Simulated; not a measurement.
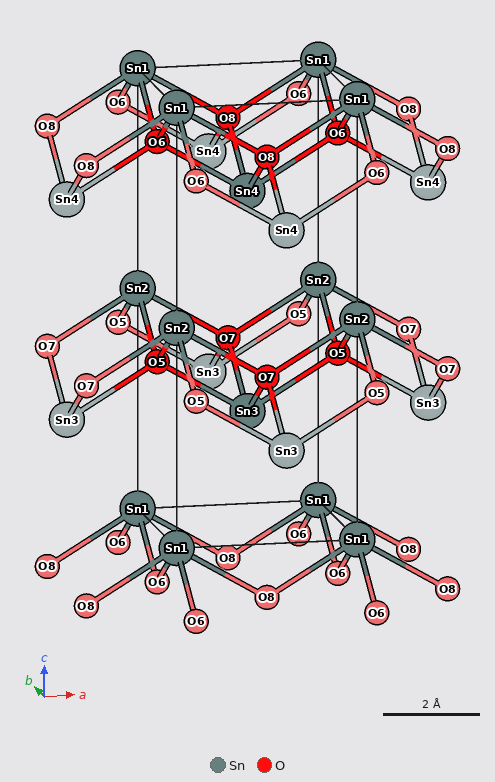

The starting structure (ball-and-stick view of the cell of the calculation, seen slightly off an axis; neighbours outside the cell are drawn fainter; atoms are numbered from 1 in the order of the input). Near neighbours in the crystal (not all of them lie inside the picture): Sn has 4 O at 2.25 Å; O has 4 Sn at 2.25 Å.

# Geometry relaxation of SnO (part 1 of 2)

- system: SnO (8 atoms in the cell)
- method: DFT PBE+D3(BJ), scalar-relativistic, plane waves, PAW, no spin polarisation

The structure derives from an entry of the Crystallography Open Database. It belongs to a series of runs on one base structure; here: biaxial strain in the a-b plane, c and atoms relaxed: +1.0 %. Figures and captions count atoms from 1; the log counts them from 0 in places.

What the program printed:
```
Warning: at least one further symmetry operation maps every atom of the structure, as the run holds it, onto an atom to within 2.48e-5 (fractional), and is not used: no operation is sought that the atoms, as the run holds them, miss by more than 2.00e-5, twice crystal.symmetry.tolerance (1.0e-5). The run uses 4 unitary operations. The run imposes no operation that its atoms and lattice do not hold. Figures that only the operations left out would make equal are not made equal, and some can differ by far more than the structure misses those operations by: interpolated phonon frequencies and what the tetrahedron methods give by atom among them (crystal.symmetry.tolerance lists what is known). If the more symmetric structure is meant (of a frozen-density pass: in the run whose state it reads), write the positions to more decimals or symmetrise them. If the atoms are displaced on purpose, the operation is rightly left out
Engine: dft, x86_64-unknown-linux-gnu
Pseudopotentials: kind: paw
Pseudopotential: Sn, paw, valence charge 14, recommended cutoff 420 eV (normal), Sn.paw
Pseudopotential: O, paw, valence charge 6, recommended cutoff 420 eV (normal), O.paw
Functional definition: PBE
  parameter kappa = 0.804
  parameter beta = 0.06672455060314922
  exchange = pbe_x(kappa = kappa, mu = beta*pi^2/3)
  correlation = pbe_c(beta = beta)
Crystal: 8 atoms, lattice volume = 142.016 Å³
Basis set: ecut = 420 eV, 2807 PW (Γ), exchange–correlation on 54×54×128 points (8 copies of the dense FFT grid, shifted against one another)
Bands: 48, of which v1, the nominal top of the filled ones, is band 40 counted from 1 (39 counted from 0)
Symmetry: 4 space group operations
Space group: Cmc21 (ITA 36), of the structure as read, at distance tolerance 5.2e-5 Å
k-points: 93 of 400 (time reversal used)
Non-local potential: Sn, projectors of the file, l = 0: 2, l = 1: 2, l = 2: 2, l = 3: 2
Non-local potential: O, projectors of the file, l = 0: 2, l = 1: 2, l = 2: 1
PAW form: soft (Blöchl's): semilocal exchange-correlation on the pseudo side does not see the compensation charge
PAW one-centre angular grid: Sn, 590 points (default); XC on 64 Gauss nodes
PAW one-centre angular grid: O, 110 points (default); XC on 64 Gauss nodes
Initial density: superposition of atomic densities (neutral atoms: chi_scale 0, normalization atom), corrected by the library's trained network
Initial wavefunctions: pseudopotential atomic-orbital guess
Functional: x = pbe(κ = 0.804, μ = 0.2195149727645171), c = pbe(β = 0.06672455060314922)
SCF iter   1: F=—  HF=-26368.602598 eV  |F-HF|=—  |Δ(HF+E_count)|=         —  Δρ=1.46e-3  dr2=1.25e-3  ethr=1.77e-3  ⟨swp⟩=6.3  Hψ=17415  notcnv=0
preconditioner: auto → Resta (q_TF=auto, 2.479 Å⁻¹)  ε∞=3.4  [insulator: Δε(μ)=0.120 eV  Ē_g=17.941 eV  σ=0.100 eV  W_gap=0.54  n_scr=38 (ndim 8)  ℏωp=27.9 eV  f_vac=0.014  D(μ)=0.16/eV (n_scr^D=0)  ε∞_Penn≈3.4]
SCF iter   2: F=—  HF=-26368.604501 eV  |F-HF|=—  |Δ(HF+E_count)|=   1.90e-3  Δρ=8.05e-4  dr2=7.00e-4  ethr=1.56e-6  ⟨swp⟩=2.2  Hψ=8941  notcnv=0
SCF iter   3: F=—  HF=-26368.605015 eV  |F-HF|=—  |Δ(HF+E_count)|=   5.15e-4  Δρ=4.92e-4  dr2=1.98e-4  ethr=8.75e-7  ⟨swp⟩=2.0  Hψ=5610  notcnv=0
SCF iter   4: F=—  HF=-26368.605176 eV  |F-HF|=—  |Δ(HF+E_count)|=   1.61e-4  Δρ=9.60e-5  dr2=1.38e-5  ethr=2.47e-7  ⟨swp⟩=2.0  Hψ=5720  notcnv=0
SCF iter   5: F=—  HF=-26368.605174 eV  |F-HF|=—  |Δ(HF+E_count)|=   2.54e-6  Δρ=2.97e-5  dr2=1.56e-6  ethr=1.72e-8  ⟨swp⟩=3.0  Hψ=7904  notcnv=0
SCF iter   6: F=—  HF=-26368.605175 eV  |F-HF|=—  |Δ(HF+E_count)|=   1.06e-6  Δρ=8.95e-6  dr2=1.36e-7  ethr=1.94e-9  ⟨swp⟩=2.0  Hψ=5686  notcnv=0
SCF iter   7: F=-26368.605175 eV  HF=-26368.605175 eV  |F-HF|=4.04e-9  |Δ(HF+E_count)|=   4.99e-8  Δρ=1.97e-6  dr2=6.42e-9  ethr=1.25e-10  ⟨swp⟩=9.3  Hψ=17551  notcnv=0
SCF 1 converged in 7 iterations: F = -26368.605175 eV  dr2 = 6.42e-9
  greatest PAW one-centre occupation: 0.993 electrons in one spin orbital (limit 2), on the Sn atom at site 3 (counted from 0), in its partial waves of l = 2
relax step   1: F+E_penalty+E_count = -26368.60517479 eV  Δ(F+E_penalty+E_count) = +0.000e0 eV  max|allowed force component| = 1.056e-1 eV/Å  Δτ_max = 0.0000 Å  P = -1.391 GPa  Ω = 142.016 Å³  fix = [a, b, gamma]  reactions: a -1.852, b -1.852 GPa; gamma +0.000 GPa/rad  (7 SCF iters, dr2 threshold 1.00e-7 eV, accepted)
Crystal: 8 atoms, lattice volume = 142.349 Å³
Initial density: handed on by an earlier stage of this run
Initial wavefunctions: those handed on with the density
iter 1 solved again at ethr=2.42e-6 eV; its pass at ethr=3.10e-3 eV (dr2=1.94e-3 eV) is discarded
SCF iter   1: F=—  HF=-26368.604720 eV  |F-HF|=—  |Δ(HF+E_count)|=         —  Δρ=1.47e-3  dr2=1.90e-3  ethr=2.42e-6  ⟨swp⟩=2.3  Hψ=20351  notcnv=0
preconditioner: auto → Resta (q_TF=auto, 2.478 Å⁻¹)  ε∞=3.4  [insulator: Δε(μ)=0.206 eV  Ē_g=17.986 eV  σ=0.100 eV  W_gap=0.82  n_scr=38 (ndim 8)  ℏωp=27.8 eV  f_vac=0.013  D(μ)=0.08/eV (n_scr^D=0)  ε∞_Penn≈3.4]
SCF iter   2: F=—  HF=-26368.604266 eV  |F-HF|=—  |Δ(HF+E_count)|=   4.54e-4  Δρ=6.36e-4  dr2=4.00e-4  ethr=2.38e-6  ⟨swp⟩=3.0  Hψ=8300  notcnv=0
SCF iter   3: F=—  HF=-26368.604188 eV  |F-HF|=—  |Δ(HF+E_count)|=   7.80e-5  Δρ=3.47e-4  dr2=1.20e-4  ethr=5.01e-7  ⟨swp⟩=2.1  Hψ=5949  notcnv=0
SCF iter   4: F=—  HF=-26368.604168 eV  |F-HF|=—  |Δ(HF+E_count)|=   2.04e-5  Δρ=6.73e-5  dr2=8.29e-6  ethr=1.51e-7  ⟨swp⟩=2.0  Hψ=5981  notcnv=0
SCF iter   5: F=-26368.604168 eV  HF=-26368.604168 eV  |F-HF|=4.00e-7  |Δ(HF+E_count)|=   4.07e-7  Δρ=1.92e-5  dr2=5.18e-7  ethr=8.72e-10  ⟨swp⟩=5.4  Hψ=20551  notcnv=0
SCF 2 converged in 5 iterations: F = -26368.604168 eV  dr2 = 5.18e-7
relax step   2: F+E_penalty+E_count = -26368.60416847 eV  Δ(F+E_penalty+E_count) = +1.006e-3 eV  max|allowed force component| = 1.010e-1 eV/Å  Δτ_max = 0.0147 Å  P = -0.790 GPa  Ω = 142.349 Å³  energy of the carried Pulay correction = -9.311e-4 eV  fix = [a, b, gamma]  (5 SCF iters, dr2 threshold 6.97e-7 eV, rejected (line search))
Crystal: 8 atoms, lattice volume = 141.928 Å³
iter 1 solved again at ethr=1.71e-6 eV; its pass at ethr=3.10e-3 eV (dr2=1.37e-3 eV) is discarded
SCF iter   1: F=—  HF=-26368.606970 eV  |F-HF|=—  |Δ(HF+E_count)|=         —  Δρ=1.20e-3  dr2=1.36e-3  ethr=1.71e-6  ⟨swp⟩=2.2  Hψ=20328  notcnv=0
preconditioner: auto → Resta (q_TF=auto, 2.480 Å⁻¹)  ε∞=3.4  [insulator: Δε(μ)=0.148 eV  Ē_g=17.959 eV  σ=0.100 eV  W_gap=0.65  n_scr=38 (ndim 8)  ℏωp=27.9 eV  f_vac=0.013  D(μ)=0.13/eV (n_scr^D=0)  ε∞_Penn≈3.4]
SCF iter   2: F=—  HF=-26368.606690 eV  |F-HF|=—  |Δ(HF+E_count)|=   2.80e-4  Δρ=5.49e-4  dr2=2.58e-4  ethr=1.69e-6  ⟨swp⟩=2.8  Hψ=8231  notcnv=0
SCF iter   3: F=—  HF=-26368.606673 eV  |F-HF|=—  |Δ(HF+E_count)|=   1.70e-5  Δρ=2.75e-4  dr2=7.87e-5  ethr=3.22e-7  ⟨swp⟩=3.0  Hψ=8214  notcnv=0
SCF iter   4: F=—  HF=-26368.606656 eV  |F-HF|=—  |Δ(HF+E_count)|=   1.66e-5  Δρ=6.53e-5  dr2=6.46e-6  ethr=9.84e-8  ⟨swp⟩=2.0  Hψ=6030  notcnv=0
SCF iter   5: F=—  HF=-26368.606653 eV  |F-HF|=—  |Δ(HF+E_count)|=   2.54e-6  Δρ=1.38e-5  dr2=3.20e-7  ethr=8.07e-9  ⟨swp⟩=2.3  Hψ=5777  notcnv=0
SCF iter   6: F=—  HF=-26368.606654 eV  |F-HF|=—  |Δ(HF+E_count)|=   1.19e-7  Δρ=3.51e-6  dr2=2.15e-8  ethr=4.00e-10  ⟨swp⟩=2.9  Hψ=8196  notcnv=0
SCF iter   7: F=—  HF=-26368.606654 eV  |F-HF|=—  |Δ(HF+E_count)|=   2.39e-8  Δρ=7.45e-7  dr2=9.34e-10  ethr=2.69e-11  ⟨swp⟩=2.0  Hψ=5974  notcnv=0
SCF iter   8: F=—  HF=-26368.606654 eV  |F-HF|=—  |Δ(HF+E_count)|=  8.22e-10  Δρ=2.34e-7  dr2=9.19e-11  ethr=1.17e-12  ⟨swp⟩=2.0  Hψ=8176  notcnv=0
SCF iter   9: F=-26368.606654 eV  HF=-26368.606654 eV  |F-HF|=3.64e-12  |Δ(HF+E_count)|=  6.91e-11  Δρ=6.58e-8  dr2=6.12e-12  ethr=1.00e-12  ⟨swp⟩=5.4  Hψ=23557  notcnv=0
SCF 3 converged in 9 iterations: F = -26368.606654 eV  dr2 = 6.12e-12
relax step   3: F+E_penalty+E_count = -26368.60665360 eV  Δ(F+E_penalty+E_count) = -1.479e-3 eV  max|allowed force component| = 3.270e-3 eV/Å  Δτ_max = 0.0067 Å  P = -1.035 GPa  Ω = 141.928 Å³  energy of the carried Pulay correction = +2.476e-4 eV  fix = [a, b, gamma]  reactions: a -1.556, b -1.556 GPa; gamma +0.000 GPa/rad  (9 SCF iters, accepted)
Crystal: 8 atoms, lattice volume = 141.908 Å³
Basis set: ecut = 420 eV, 2799 PW (Γ), exchange–correlation on 54×54×128 points (8 copies of the dense FFT grid, shifted against one another)
iter 1 solved again at ethr=5.08e-6 eV; its pass at ethr=3.10e-3 eV (dr2=4.06e-3 eV) is discarded
SCF iter   1: F=—  HF=-26368.607026 eV  |F-HF|=—  |Δ(HF+E_count)|=         —  Δρ=2.09e-3  dr2=4.09e-3  ethr=5.08e-6  ⟨swp⟩=2.0  Hψ=18240  notcnv=0
preconditioner: auto → Resta (q_TF=auto, 2.480 Å⁻¹)  ε∞=3.4  [insulator: Δε(μ)=0.155 eV  Ē_g=17.967 eV  σ=0.100 eV  W_gap=0.67  n_scr=38 (ndim 8)  ℏωp=27.9 eV  f_vac=0.013  D(μ)=0.13/eV (n_scr^D=0)  ε∞_Penn≈3.4]
SCF iter   2: F=—  HF=-26368.606280 eV  |F-HF|=—  |Δ(HF+E_count)|=   7.45e-4  Δρ=9.94e-4  dr2=8.07e-4  ethr=5.08e-6  ⟨swp⟩=2.4  Hψ=7932  notcnv=0
SCF iter   3: F=—  HF=-26368.606260 eV  |F-HF|=—  |Δ(HF+E_count)|=   2.05e-5  Δρ=2.03e-4  dr2=4.47e-5  ethr=1.01e-6  ⟨swp⟩=2.5  Hψ=8130  notcnv=0
SCF iter   4: F=—  HF=-26368.606258 eV  |F-HF|=—  |Δ(HF+E_count)|=   2.37e-6  Δρ=2.99e-5  dr2=1.32e-6  ethr=5.59e-8  ⟨swp⟩=2.3  Hψ=7066  notcnv=0
SCF iter   5: F=—  HF=-26368.606255 eV  |F-HF|=—  |Δ(HF+E_count)|=   2.50e-6  Δρ=9.89e-6  dr2=1.22e-7  ethr=1.66e-9  ⟨swp⟩=2.0  Hψ=8087  notcnv=0
SCF iter   6: F=—  HF=-26368.606255 eV  |F-HF|=—  |Δ(HF+E_count)|=   7.56e-8  Δρ=1.15e-5  dr2=1.64e-7  ethr=1.52e-10  ⟨swp⟩=2.0  Hψ=6328  notcnv=0
SCF iter   7: F=—  HF=-26368.606255 eV  |F-HF|=—  |Δ(HF+E_count)|=   2.84e-8  Δρ=1.05e-6  dr2=1.38e-9  ethr=1.52e-10  ⟨swp⟩=2.0  Hψ=6245  notcnv=0
SCF iter   8: F=—  HF=-26368.606255 eV  |F-HF|=—  |Δ(HF+E_count)|=   1.02e-9  Δρ=2.08e-7  dr2=5.31e-11  ethr=1.73e-12  ⟨swp⟩=2.0  Hψ=5989  notcnv=0
SCF iter   9: F=-26368.606255 eV  HF=-26368.606255 eV  |F-HF|=7.28e-12  |Δ(HF+E_count)|=  8.00e-11  Δρ=4.02e-8  dr2=1.88e-12  ethr=1.00e-12  ⟨swp⟩=6.4  Hψ=20606  notcnv=0
SCF 4 converged in 9 iterations: F = -26368.606255 eV  dr2 = 1.88e-12
  greatest PAW one-centre occupation: 0.993 electrons in one spin orbital (limit 2), on the Sn atom at site 2 (counted from 0), in its partial waves of l = 2
relax step   4: F+E_penalty+E_count = -26368.60625511 eV  Δ(F+E_penalty+E_count) = +3.985e-4 eV  max|allowed force component| = 9.720e-3 eV/Å  Δτ_max = 0.0193 Å  P = -1.001 GPa  Ω = 141.908 Å³  energy of the carried Pulay correction = +3.040e-4 eV  fix = [a, b, gamma]  (9 SCF iters, rejected (line search))
Crystal: 8 atoms, lattice volume = 141.943 Å³
iter 1 solved again at ethr=2.97e-6 eV; its pass at ethr=3.10e-3 eV (dr2=2.38e-3 eV) is discarded
SCF iter   1: F=—  HF=-26368.607111 eV  |F-HF|=—  |Δ(HF+E_count)|=         —  Δρ=1.60e-3  dr2=2.39e-3  ethr=2.97e-6  ⟨swp⟩=2.0  Hψ=18158  notcnv=0
preconditioner: auto → Resta (q_TF=auto, 2.480 Å⁻¹)  ε∞=3.4  [insulator: Δε(μ)=0.153 eV  Ē_g=17.964 eV  σ=0.100 eV  W_gap=0.67  n_scr=38 (ndim 8)  ℏωp=27.9 eV  f_vac=0.013  D(μ)=0.13/eV (n_scr^D=0)  ε∞_Penn≈3.4]
SCF iter   2: F=—  HF=-26368.606674 eV  |F-HF|=—  |Δ(HF+E_count)|=   4.36e-4  Δρ=7.59e-4  dr2=4.71e-4  ethr=2.97e-6  ⟨swp⟩=2.4  Hψ=7935  notcnv=0
SCF iter   3: F=—  HF=-26368.606662 eV  |F-HF|=—  |Δ(HF+E_count)|=   1.22e-5  Δρ=1.57e-4  dr2=2.69e-5  ethr=5.89e-7  ⟨swp⟩=2.5  Hψ=8133  notcnv=0
SCF iter   4: F=—  HF=-26368.606662 eV  |F-HF|=—  |Δ(HF+E_count)|=   7.68e-8  Δρ=5.21e-5  dr2=3.47e-6  ethr=3.37e-8  ⟨swp⟩=2.0  Hψ=5783  notcnv=0
SCF iter   5: F=—  HF=-26368.606659 eV  |F-HF|=—  |Δ(HF+E_count)|=   3.08e-6  Δρ=3.32e-5  dr2=1.36e-6  ethr=4.33e-9  ⟨swp⟩=2.0  Hψ=6318  notcnv=0
SCF iter   6: F=—  HF=-26368.606659 eV  |F-HF|=—  |Δ(HF+E_count)|=   1.97e-7  Δρ=9.89e-6  dr2=1.25e-7  ethr=1.69e-9  ⟨swp⟩=2.0  Hψ=5560  notcnv=0
SCF iter   7: F=—  HF=-26368.606659 eV  |F-HF|=—  |Δ(HF+E_count)|=   8.61e-9  Δρ=1.84e-6  dr2=4.09e-9  ethr=1.56e-10  ⟨swp⟩=2.0  Hψ=5790  notcnv=0
SCF iter   8: F=—  HF=-26368.606659 eV  |F-HF|=—  |Δ(HF+E_count)|=   1.55e-9  Δρ=2.73e-7  dr2=1.03e-10  ethr=5.11e-12  ⟨swp⟩=3.0  Hψ=9156  notcnv=0
SCF iter   9: F=-26368.606659 eV  HF=-26368.606659 eV  |F-HF|=0.00e0  |Δ(HF+E_count)|=  8.73e-11  Δρ=7.16e-8  dr2=5.63e-12  ethr=1.00e-12  ⟨swp⟩=5.7  Hψ=22219  notcnv=0
SCF 5 converged in 9 iterations: F = -26368.606659 eV  dr2 = 5.63e-12
relax step   5: F+E_penalty+E_count = -26368.60665893 eV  Δ(F+E_penalty+E_count) = -5.335e-6 eV  max|allowed force component| = 8.605e-4 eV/Å  Δτ_max = 0.0046 Å  P = -1.041 GPa  Ω = 141.943 Å³  energy of the carried Pulay correction = +2.057e-4 eV  fix = [a, b, gamma]  reactions: a -1.561, b -1.561 GPa; gamma +0.000 GPa/rad  (9 SCF iters, accepted)
Initial wavefunctions: pseudopotential atomic-orbital guess (no wavefunctions were taken with the density)
iter 1 solved again at ethr=1.36e-7 eV; its pass at ethr=3.10e-3 eV (dr2=1.09e-4 eV) is discarded
SCF iter   1: F=—  HF=-26368.606459 eV  |F-HF|=—  |Δ(HF+E_count)|=         —  Δρ=5.33e-6  dr2=1.56e-8  ethr=1.36e-7  ⟨swp⟩=3.2  Hψ=28212  notcnv=0
eigensolver tolerance schedule: the retry pair's looser diagonalisation over-reported the residual by 6946.74 of it (diagonalisation noise at 0.44 of the residual, at the tolerance the schedule requests for it); recorded, not acted on — ethr = c·dr2/N_el stays at c = 1.0e-1
SCF iter   2: F=—  HF=-26368.606450 eV  |F-HF|=—  |Δ(HF+E_count)|=   9.34e-6  Δρ=3.92e-6  dr2=1.87e-8  ethr=1.96e-11  ⟨swp⟩=4.3  Hψ=11979  notcnv=0
SCF iter   3: F=—  HF=-26368.606450 eV  |F-HF|=—  |Δ(HF+E_count)|=   2.31e-9  Δρ=1.75e-6  dr2=2.10e-9  ethr=1.96e-11  ⟨swp⟩=2.0  Hψ=5525  notcnv=0
SCF iter   4: F=—  HF=-26368.606450 eV  |F-HF|=—  |Δ(HF+E_count)|=   1.16e-9  Δρ=6.34e-7  dr2=5.34e-10  ethr=2.62e-12  ⟨swp⟩=2.0  Hψ=6223  notcnv=0
SCF iter   5: F=—  HF=-26368.606450 eV  |F-HF|=—  |Δ(HF+E_count)|=  9.82e-11  Δρ=2.81e-7  dr2=1.10e-10  ethr=1.00e-12  ⟨swp⟩=1.0  Hψ=4467  notcnv=0
SCF iter   6: F=—  HF=-26368.606450 eV  |F-HF|=—  |Δ(HF+E_count)|=  1.46e-11  Δρ=1.32e-7  dr2=2.34e-11  ethr=1.00e-12  ⟨swp⟩=1.0  Hψ=4464  notcnv=0
SCF iter   7: F=-26368.606450 eV  HF=-26368.606450 eV  |F-HF|=0.00e0  |Δ(HF+E_count)|=  7.28e-12  Δρ=2.86e-8  dr2=9.48e-13  ethr=1.00e-12  ⟨swp⟩=6.3  Hψ=18680  notcnv=0
SCF 6 converged in 7 iterations: F = -26368.606450 eV  dr2 = 9.48e-13
relax step   6: F+E_penalty+E_count = -26368.60644994 eV  Δ(F+E_penalty+E_count) = +2.090e-4 eV  max|allowed force component| = 8.604e-4 eV/Å  Δτ_max = 0.0000 Å  P = -1.042 GPa  Ω = 141.943 Å³  fix = [a, b, gamma]  reactions: a -1.557, b -1.557 GPa; gamma +0.000 GPa/rad  stress off target by 1.16e-2 GPa on what of the cell is left free  SCF on the basis re-selected at this cell (its energy is not comparable with the rows above)  (7 SCF iters)
```

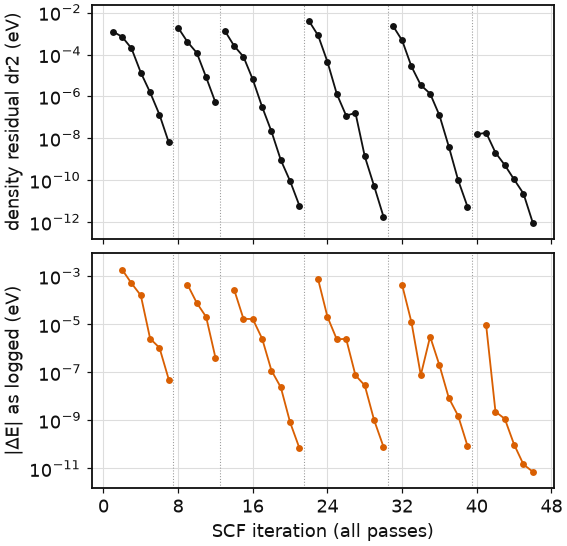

Convergence of the self-consistent field: density residual dr2 and size of the energy change against the SCF iteration. The dotted lines part the SCF passes of the relaxation: geometry steps, rejected trials and re-solves on a re-selected basis. The 6 passes take 5 to 9 iterations each, 46 in all.

Timing: the PBE+D3(BJ) cell relaxation behind this (8 atoms in its input) took 3.2 min of wall time on 2 threads of Intel Xeon at 2.7 GHz, with a peak memory of 0.74 GiB. Command: `dft run input.yaml --threads 2 --pin off --max-ram 5120MiB --backend cpu --events-out ev --progress --plain --runs-dir out`. The host was shared, and the program was a development build.
